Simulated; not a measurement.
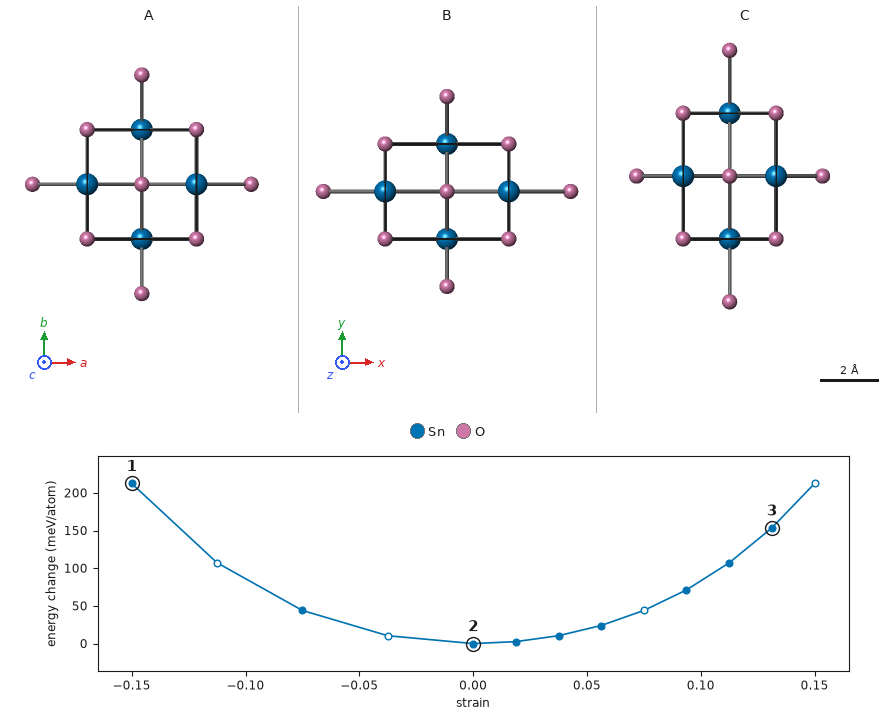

Solid SnO (P4/nmm): the cell is strained along x and oppositely along y, with the atoms kept at their fractional coordinates. x, y and z are the Cartesian axes of the input. The frames are shuffled; the numbered points of the plot belong to them. Hollow markers are points alike by symmetry, not computed again. A ball-and-stick model of the cell of the calculation, seen along the c axis.

Level of theory: DFT PBEsol, scalar-relativistic, plane waves, PAW. (plane-wave cutoff 420 eV; k-point mesh 12 × 12 × 10; occupations gaussian; smearing width 0.15 eV; no spin polarisation). Energies (free energies at the smearing named) are counted from the cell as listed in its source, which wasn't relaxed.

Which frame belongs to which numbered point?

Answer. Point 1 is frame C (the strain −0.15, 212.5 meV/atom); 2 is frame A (the strain 0.00, 0.0 meV/atom); 3 is frame B (the strain 0.1312, 153.5 meV/atom). Of the computed points the lowest is at the strain 0.00, 0.0 meV/atom. The distortion takes the space group from P4/nmm to Pmmn. At the strain −0.15 the cell of the drawing goes a 3.802 → 3.232 Å, b 3.802 → 4.372 Å.

Run times: 9 of the runs behind this (PBEsol single point; inputs of 4 atoms) took 6.5 to 9.1 s of wall time each (median 8.8 s), on 1 to 2 threads of Intel Xeon Platinum 8488C (Sapphire Rapids), where recorded. Some hosts were shared, so the times are rough. The program was a development build.
